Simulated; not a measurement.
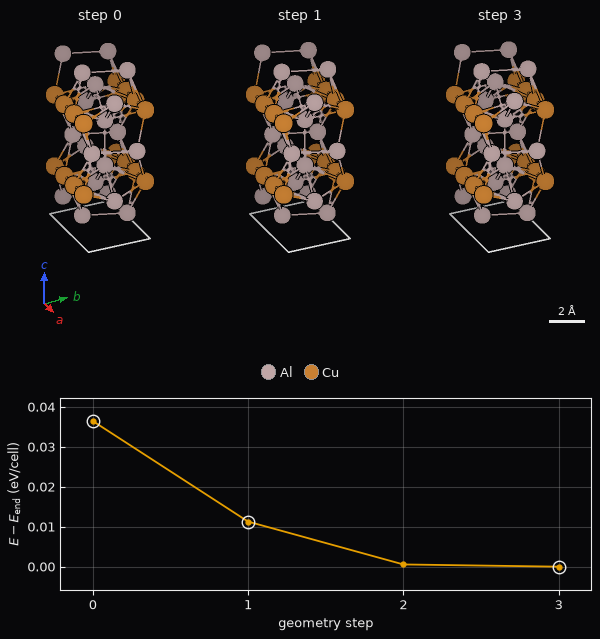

Frames of a constrained relaxation of a slab of composition Al$_{5}$Cu$_{2}$ (cut from the I4/mcm phase), marked on the history of the run. Style: ball-and-stick. Shown: the 2 × 1 repeat of the cell, outlined in the plane, without the vacuum, slightly off an axis.

Case: clean slab, lower half held. The slab is the (1 1 0) face of Al2Cu. 6 atoms are held fixed.

Level of theory: DFT PBE+D3(BJ), scalar-relativistic, plane waves, PAW. Set-up: plane-wave cutoff 420 eV; k-point mesh 7 × 7 × 1; occupations gaussian; smearing width 0.1 eV; no spin polarisation; dipole correction; atoms relaxed in a fixed cell; force threshold 0.03 eV/Å; at most 70 steps.

What happens along the run?

Answer. The energy falls by 36.5 meV per cell of the calculation in 3 geometry steps. Largest force component left free by the constraints: 0.23 eV/Å at the start, 0.0097 eV/Å at the end. An Al atom moves most: 0.15 Å along the normal (+c). Largest moves by element: Al 0.15 Å, Cu 0.01 Å. The lattice vectors keep their values. Among the contacts that change: Al–Al 2.669 → 2.748 Å, Al–Cu 2.548 → 2.599 Å, Al–Al 2.861 → 2.909 Å, Al–Al 2.861 → 2.819 Å. Bond angles that change, for instance: Cu–Al–Cu 144.6° → 138.7°, Cu–Al–Cu 111.7° → 108.7°, Al–Al–Al 114.4° → 111.6°. The run took 2.4 min on 2 threads of Intel(R) Xeon(R) Platinum 8488C (Sapphire Rapids) (shared host), peak memory 1.1 GiB. From step 0 to 1: Al atoms move most (0.06 Å), energy −25.2 meV per cell of the calculation. From step 1 to 3: an Al atom moves most (0.09 Å), energy −11.3 meV per cell of the calculation.

```
step  E − E(0), meV/atom  largest force component, eV/Å
   0                0.00                         0.2267
   1               -1.80                         0.1760
   2               -2.56                         0.0336
   3               -2.60                         0.0097
```
